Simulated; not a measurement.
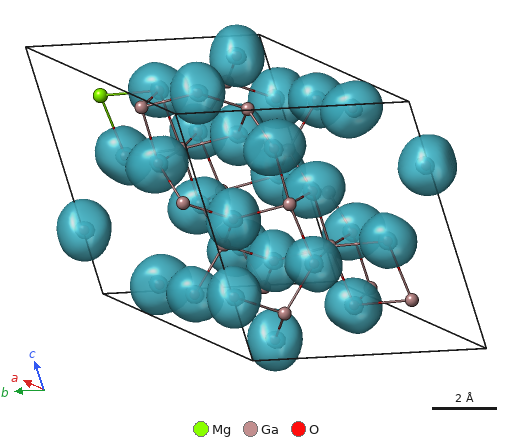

The picture shows: MgGa15O24 (cell with a defect). Isosurface of the ELF at 0.6 (cyan), seen at an oblique angle. Core shells and regions of very low density are left out. Sticks mark near contacts.

Spin-polarised.

The calculation used an electronic-structure code, DFT PBEsol, scalar-relativistic, plane waves, PAW.

In a PAW calculation such maps are meaningful between the atoms, not at the nuclei.

### What do the ELF domains correspond to?

The ELF exceeds this value in 24 regions wrapped around O (the valence shell of each), counted in one cell of 40 atoms. Regions shared between cells count once. Along the contacts the grid gives the following. Ga–O (1.82 Å): the ELF peaks at about 0.80 in the valence shell of O, 0.6 Å from its nucleus, and is about 0.40 at the midpoint. Mg–O (2.00 Å): the ELF peaks at about 0.85 in the valence shell of O, 0.7 Å from its nucleus, and is about 0.35 at the midpoint.

The PBEsol relaxation behind this (40 atoms in its input) needed 3 min on 8 threads of Arm Neoverse V1, with a peak memory of 3.5 GiB. The host was shared with other jobs. The program was a development build.
